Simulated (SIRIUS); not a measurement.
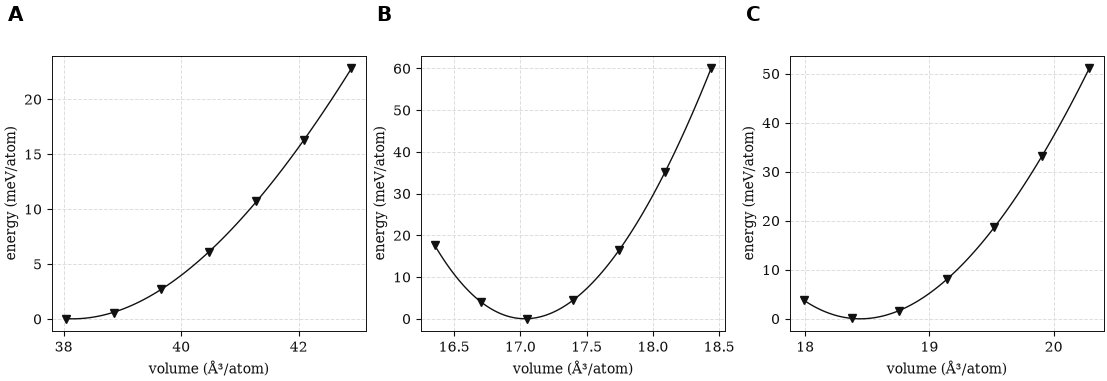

Each panel shows the energy against volume for one of these solids: CsBr, Pm-3m (No. 221); TaAs, I4_1md (No. 109); TiS₂, P-3m1 (No. 164).

How it was computed, with SIRIUS 7.12.0: all-electron LAPW DFT, no spin polarisation; energies at scaled volumes of the given cell, shape and fractions fixed, counted from the fit's minimum, third-order Birch-Murnaghan fit. Level: PBEsol.

Q: Match the panels to the solids.

A: A is CsBr (energy from 0.02 meV/atom to 22.83 meV/atom, V0 38.16 Å³/atom, B0 15.6 GPa); B is TaAs (energy from −0.01 meV/atom to 60.08 meV/atom, V0 17.04 Å³/atom, B0 192 GPa); C is TiS₂ (energy from 0.08 meV/atom to 51.13 meV/atom, V0 18.44 Å³/atom, B0 104 GPa).

For CsBr, limits of the calculation: the fit and the printed pressures don't fully agree, or the minimum lies near the end of the range.

For TaAs, limits of the calculation: shape and atomic fractions are frozen while scaling, which makes layered, chain and framework solids too stiff.

For TiS₂, limits of the calculation: shape and atomic fractions are frozen while scaling, which makes layered, chain and framework solids too stiff.

Time and hardware: 3 timed runs behind this (PBEsol equation of state; inputs of 2 to 4 atoms) took 8.2 to 24 min of wall time each, on 1 to 2 threads of AMD EPYC 9R45 (Zen 5) or Arm Neoverse V2. The hosts were shared with other jobs, which can slow a run.
